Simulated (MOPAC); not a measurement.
# Li2O at PM7: moving one setting at a time

Which settings matter? One reference run, then one change at a time; some changes are unwise on purpose.

Method: PM7, atoms fixed, no spin polarisation, in MOPAC 23.2.5.

## (1) The starting structure

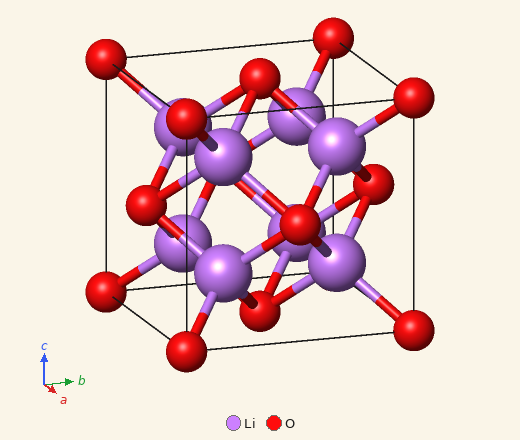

The starting structure, seen slightly off an axis (lithium purple, oxygen red). Atoms on the faces are drawn again on the opposite ones. The cell drawn here is the conventional one.

As a file:

```
CELL_PARAMETERS angstrom
0.00000 2.28637 2.28637
2.28637 0.00000 2.28637
2.28637 2.28637 0.00000
ATOMIC_POSITIONS crystal
Li 0.25000 0.25000 0.25000
Li 0.75000 0.75000 0.75000
O 0.00000 0.00000 0.00000
```

## (2) The reference run

The gap of PM6 and PM7 is a difference of Hartree-Fock-like orbital energies, with no screening; it often comes out too large, and it hangs on the parameters.

Input file run.mop:

```
PM7 1SCF GRADIENTS AUX(PRECISION=6) THREADS=1
crystal as a cluster of 2x2x2 conventional cells

Li 5.715923 1 1.143185 1 1.143185 1
Li 8.002292 1 3.429554 1 3.429554 1
O 4.572738 1 0.000000 1 0.000000 1
Li 8.002292 1 3.429554 1 1.143185 1
Li 1.143185 1 5.715923 1 3.429554 1
O 6.859107 1 2.286369 1 0.000000 1
Li 8.002292 1 1.143185 1 3.429554 1
Li 1.143185 1 3.429554 1 5.715923 1
O 6.859107 1 0.000000 1 2.286369 1
Li 1.143185 1 1.143185 1 1.143185 1
Li 3.429554 1 3.429554 1 3.429554 1
O 0.000000 1 0.000000 1 0.000000 1
Li 3.429554 1 3.429554 1 1.143185 1
Li 5.715923 1 5.715923 1 3.429554 1
O 2.286369 1 2.286369 1 0.000000 1
Li 5.715923 1 5.715923 1 1.143185 1
Li 8.002292 1 8.002292 1 3.429554 1
O 4.572738 1 4.572738 1 0.000000 1
Li 8.002292 1 8.002292 1 1.143185 1
Li 1.143185 1 1.143185 1 3.429554 1
O 6.859107 1 6.859107 1 0.000000 1
Li 3.429554 1 1.143185 1 3.429554 1
Li 5.715923 1 3.429554 1 5.715923 1
O 2.286369 1 0.000000 1 2.286369 1
Li 5.715923 1 3.429554 1 3.429554 1
Li 8.002292 1 5.715923 1 5.715923 1
O 4.572738 1 2.286369 1 2.286369 1
Li 8.002292 1 5.715923 1 3.429554 1
Li 1.143185 1 8.002292 1 5.715923 1
O 6.859107 1 4.572738 1 2.286369 1
Li 5.715923 1 1.143185 1 5.715923 1
Li 8.002292 1 3.429554 1 8.002292 1
O 4.572738 1 0.000000 1 4.572738 1
Li 8.002292 1 3.429554 1 5.715923 1
Li 1.143185 1 5.715923 1 8.002292 1
O 6.859107 1 2.286369 1 4.572738 1
Li 8.002292 1 1.143185 1 8.002292 1
Li 1.143185 1 3.429554 1 1.143185 1
O 6.859107 1 0.000000 1 6.859107 1
Li 1.143185 1 5.715923 1 1.143185 1
Li 3.429554 1 8.002292 1 3.429554 1
O 0.000000 1 4.572738 1 0.000000 1
Li 3.429554 1 8.002292 1 1.143185 1
Li 5.715923 1 1.143185 1 3.429554 1
O 2.286369 1 6.859107 1 0.000000 1
Li 1.143185 1 3.429554 1 3.429554 1
Li 3.429554 1 5.715923 1 5.715923 1
O 0.000000 1 2.286369 1 2.286369 1
Li 3.429554 1 5.715923 1 3.429554 1
Li 5.715923 1 8.002292 1 5.715923 1
O 2.286369 1 4.572738 1 2.286369 1
Li 5.715923 1 8.002292 1 3.429554 1
Li 8.002292 1 1.143185 1 5.715923 1
O 4.572738 1 6.859107 1 2.286369 1
Li 1.143185 1 1.143185 1 5.715923 1
Li 3.429554 1 3.429554 1 8.002292 1
O 0.000000 1 0.000000 1 4.572738 1
Li 3.429554 1 3.429554 1 5.715923 1
Li 5.715923 1 5.715923 1 8.002292 1
O 2.286369 1 2.286369 1 4.572738 1
Li 5.715923 1 5.715923 1 5.715923 1
Li 8.002292 1 8.002292 1 8.002292 1
O 4.572738 1 4.572738 1 4.572738 1
Li 8.002292 1 8.002292 1 5.715923 1
Li 1.143185 1 1.143185 1 8.002292 1
O 6.859107 1 6.859107 1 4.572738 1
Li 3.429554 1 1.143185 1 8.002292 1
Li 5.715923 1 3.429554 1 1.143185 1
O 2.286369 1 0.000000 1 6.859107 1
Li 5.715923 1 3.429554 1 8.002292 1
Li 8.002292 1 5.715923 1 1.143185 1
O 4.572738 1 2.286369 1 6.859107 1
Li 8.002292 1 5.715923 1 8.002292 1
Li 1.143185 1 8.002292 1 1.143185 1
O 6.859107 1 4.572738 1 6.859107 1
Li 1.143185 1 8.002292 1 3.429554 1
Li 3.429554 1 1.143185 1 5.715923 1
O 0.000000 1 6.859107 1 2.286369 1
Li 1.143185 1 5.715923 1 5.715923 1
Li 3.429554 1 8.002292 1 8.002292 1
O 0.000000 1 4.572738 1 4.572738 1
Li 3.429554 1 8.002292 1 5.715923 1
Li 5.715923 1 1.143185 1 8.002292 1
O 2.286369 1 6.859107 1 4.572738 1
Li 1.143185 1 3.429554 1 8.002292 1
Li 3.429554 1 5.715923 1 1.143185 1
O 0.000000 1 2.286369 1 6.859107 1
Li 3.429554 1 5.715923 1 8.002292 1
Li 5.715923 1 8.002292 1 1.143185 1
O 2.286369 1 4.572738 1 6.859107 1
Li 5.715923 1 8.002292 1 8.002292 1
Li 8.002292 1 1.143185 1 1.143185 1
O 4.572738 1 6.859107 1 6.859107 1
Li 1.143185 1 8.002292 1 8.002292 1
Li 3.429554 1 1.143185 1 1.143185 1
O 0.000000 1 6.859107 1 6.859107 1
Tv 9.145476 1 0.000000 1 0.000000 1
Tv 0.000000 1 9.145476 1 0.000000 1
Tv 0.000000 1 0.000000 1 9.145476 1
```

The run is started by

```bash
$ mopac run.mop
```

The program printed, cut to the lines that bear on the results:

```text
[...]
           Empirical Formula: O32 Li64  =    96 atoms
[...]
     SCF FIELD WAS ACHIEVED
[...]
                                                       MOPAC v23.2.5 Linux
          FINAL HEAT OF FORMATION =      -4850.83151 KCAL/MOL =  -20295.87904 KJ/MOL
          H.o.F. per unit cell    =       -151.58848 KCAL, for 32 unit cells, unit cell = O1 Li2
          GRADIENT NORM           =         91.94091          =       9.38368 PER ATOM
          IONIZATION POTENTIAL    =          6.948403 EV
          HOMO LUMO ENERGIES (EV) =         -6.948  3.170
          NO. OF FILLED LEVELS    =        128
          MOLECULAR WEIGHT        =        956.1408         POINT GROUP:  C3v
          VOLUME OF UNIT CELL     =        764.925 CUBIC ANGSTROMS
          DENSITY                 =          2.076 GRAMS/CC
                              A   =          9.145 ANGSTROMS
                              B   =          9.145 ANGSTROMS
                              C   =          9.145 ANGSTROMS
[...]
                             CARTESIAN COORDINATES
   1   Li        5.715923000     1.143185000     1.143185000
   2   Li        8.002292000     3.429554000     3.429554000
   3    O        4.572738000     0.000000000     0.000000000
   4   Li        8.002292000     3.429554000     1.143185000
   5   Li        1.143185000     5.715923000     3.429554000
   6    O        6.859107000     2.286369000     0.000000000
   7   Li        8.002292000     1.143185000     3.429554000
   8   Li        1.143185000     3.429554000     5.715923000
   9    O        6.859107000     0.000000000     2.286369000
  10   Li        1.143185000     1.143185000     1.143185000
  11   Li        3.429554000     3.429554000     3.429554000
  12    O        0.000000000     0.000000000     0.000000000
  13   Li        3.429554000     3.429554000     1.143185000
[...]
              NET ATOMIC CHARGES AND DIPOLE CONTRIBUTIONS
  ATOM NO.   TYPE          CHARGE      No. of ELECS.   s-Pop       p-Pop
    1         Li           0.832117        0.1679     0.16704     0.00085
    2         Li           0.832113        0.1679     0.16704     0.00085
    3          O          -1.664233        7.6642     1.84303     5.82120
    4         Li           0.832117        0.1679     0.16704     0.00085
    5         Li           0.832120        0.1679     0.16703     0.00085
    6          O          -1.664245        7.6642     1.84304     5.82120
    7         Li           0.832117        0.1679     0.16704     0.00085
    8         Li           0.832120        0.1679     0.16703     0.00085
    9          O          -1.664246        7.6642     1.84305     5.82120
   10         Li           0.832123        0.1679     0.16703     0.00085
   11         Li           0.832112        0.1679     0.16704     0.00085
   12          O          -1.664221        7.6642     1.84302     5.82121
[...]
 * JOB ENDED NORMALLY *
[...]
```

Run time: 4.3 s. Hardware: 1 thread of Arm Neoverse V1, shared host; peak memory 0.041 GiB.

Gap 10.12 eV. The 96 atoms of the cluster fold only a few k-points onto the zone centre, so gap and energy may not be converged in the cluster's size.

## (3) Change: method = PM6-ORG

run.mop, as its differences from that of step 2:

```diff
@@ -1,2 +1,2 @@
-PM7 1SCF GRADIENTS AUX(PRECISION=6) THREADS=1
+PM6-ORG 1SCF GRADIENTS AUX(PRECISION=6) THREADS=1
 crystal as a cluster of 2x2x2 conventional cells
```

The run is started by

```bash
$ mopac run.mop
```

The program printed:

```text
[... start of the log left out ...]
    84         O          2.2864      6.8591      4.5727
    85        Li          1.1432      3.4296      8.0023
    86        Li          3.4296      5.7159      1.1432
    87         O          0.0000      2.2864      6.8591
    88        Li          3.4296      5.7159      8.0023
    89        Li          5.7159      8.0023      1.1432
    90         O          2.2864      4.5727      6.8591
    91        Li          5.7159      8.0023      8.0023
    92        Li          8.0023      1.1432      1.1432
    93         O          4.5727      6.8591      6.8591
    94        Li          1.1432      8.0023      8.0023
    95        Li          3.4296      1.1432      1.1432
    96         O          0.0000      6.8591      6.8591

          DATA ARE NOT AVAILABLE FOR ELEMENT NO.  3

          Parameters for some elements are missing

           Empirical Formula: O32 Li64  =    96 atoms

 ******************************************************************************
 *                                                                            *
 *     Error and normal termination messages reported in this calculation     *
 *                                                                            *
 * Parameters for some elements are missing                                   *
 * JOB ENDED NORMALLY                                                         *
 *                                                                            *
 ******************************************************************************

 TOTAL JOB TIME:             0.00 SECONDS

 == MOPAC DONE ==
```

Wall time 0.05 s (1 thread of Arm Neoverse V1, shared host); peak memory 0.015 GiB.

The program refused the job: «Parameters for some elements are missing».

## (4) Change: CUTOFP = 10

run.mop, as its differences from that of step 3:

```diff
@@ -1,2 +1,2 @@
-PM6-ORG 1SCF GRADIENTS AUX(PRECISION=6) THREADS=1
+PM7 1SCF CUTOFP=10 GRADIENTS AUX(PRECISION=6) THREADS=1
 crystal as a cluster of 2x2x2 conventional cells
```

The run is started by

```bash
$ mopac run.mop
```

The program printed, cut to the lines that bear on the results:

```text
[...]
           Empirical Formula: O32 Li64  =    96 atoms
[...]
     SCF FIELD WAS ACHIEVED
[...]
                                                       MOPAC v23.2.5 Linux
          FINAL HEAT OF FORMATION =      -4993.61683 KCAL/MOL =  -20893.29281 KJ/MOL
          H.o.F. per unit cell    =       -156.05053 KCAL, for 32 unit cells, unit cell = O1 Li2
          GRADIENT NORM           =        207.81220          =       21.20974 PER ATOM
          IONIZATION POTENTIAL    =          6.958457 EV
          HOMO LUMO ENERGIES (EV) =         -6.958  3.258
          NO. OF FILLED LEVELS    =        128
          MOLECULAR WEIGHT        =        956.1408         POINT GROUP:  C3v
          VOLUME OF UNIT CELL     =        764.925 CUBIC ANGSTROMS
          DENSITY                 =          2.076 GRAMS/CC
                              A   =          9.145 ANGSTROMS
                              B   =          9.145 ANGSTROMS
                              C   =          9.145 ANGSTROMS
[...]
              NET ATOMIC CHARGES AND DIPOLE CONTRIBUTIONS
  ATOM NO.   TYPE          CHARGE      No. of ELECS.   s-Pop       p-Pop
    1         Li           0.835740        0.1643     0.16344     0.00082
    2         Li           0.835737        0.1643     0.16345     0.00082
    3          O          -1.671480        7.6715     1.84468     5.82680
    4         Li           0.835740        0.1643     0.16344     0.00082
    5         Li           0.835743        0.1643     0.16344     0.00082
    6          O          -1.671490        7.6715     1.84469     5.82680
    7         Li           0.835740        0.1643     0.16344     0.00082
    8         Li           0.835743        0.1643     0.16344     0.00082
    9          O          -1.671491        7.6715     1.84470     5.82680
   10         Li           0.835746        0.1643     0.16344     0.00082
   11         Li           0.835736        0.1643     0.16345     0.00082
   12          O          -1.671468        7.6715     1.84467     5.82680
[...]
 * JOB ENDED NORMALLY *
[...]
```

Run time: 1 s. Hardware: 1 thread of Arm Neoverse V1, shared host; peak memory 0.03 GiB.

Against the reference run the gap moves by +0.10 eV and the energy by -64.5 meV/atom.

## (5) Change: method = AM1

run.mop, as its differences from that of step 4:

```diff
@@ -1,2 +1,2 @@
-PM7 1SCF CUTOFP=10 GRADIENTS AUX(PRECISION=6) THREADS=1
+AM1 1SCF GRADIENTS AUX(PRECISION=6) THREADS=1
 crystal as a cluster of 2x2x2 conventional cells
```

The run is started by

```bash
$ mopac run.mop
```

The program printed, cut to the lines that bear on the results:

```text
[...]
           Empirical Formula: O32 Li64  =    96 atoms
[...]
     SCF FIELD WAS ACHIEVED
[...]
                                                       MOPAC v23.2.5 Linux
          FINAL HEAT OF FORMATION =      -3304.99143 KCAL/MOL =  -13828.08413 KJ/MOL
          H.o.F. per unit cell    =       -103.28098 KCAL, for 32 unit cells, unit cell = O1 Li2
          GRADIENT NORM           =       1581.96117          =       161.45823 PER ATOM
          IONIZATION POTENTIAL    =          0.961659 EV
          HOMO LUMO ENERGIES (EV) =         -0.962 11.118
          NO. OF FILLED LEVELS    =        128
          MOLECULAR WEIGHT        =        956.1408         POINT GROUP:  C3v
          VOLUME OF UNIT CELL     =        764.925 CUBIC ANGSTROMS
          DENSITY                 =          2.076 GRAMS/CC
                              A   =          9.145 ANGSTROMS
                              B   =          9.145 ANGSTROMS
                              C   =          9.145 ANGSTROMS
[...]
              NET ATOMIC CHARGES AND DIPOLE CONTRIBUTIONS
  ATOM NO.   TYPE          CHARGE      No. of ELECS.   s-Pop       p-Pop
    1         Li           0.408483        0.5915     0.15683     0.43469
    2         Li           0.408473        0.5915     0.15683     0.43470
    3          O          -0.816952        6.8170     1.71052     5.10643
    4         Li           0.408485        0.5915     0.15684     0.43467
    5         Li           0.408486        0.5915     0.15683     0.43469
    6          O          -0.816972        6.8170     1.71054     5.10644
    7         Li           0.408484        0.5915     0.15684     0.43467
    8         Li           0.408487        0.5915     0.15683     0.43469
    9          O          -0.816969        6.8170     1.71054     5.10643
   10         Li           0.408499        0.5915     0.15679     0.43471
   11         Li           0.408473        0.5915     0.15685     0.43468
   12          O          -0.816902        6.8169     1.71049     5.10641
[...]
 * JOB ENDED NORMALLY *
[...]
```

It took 4.6 s on 1 thread of Arm Neoverse V1, shared host; peak memory 0.041 GiB.

Totals of another method or basis aren't compared here.

(Continued in part 2 of 2.)
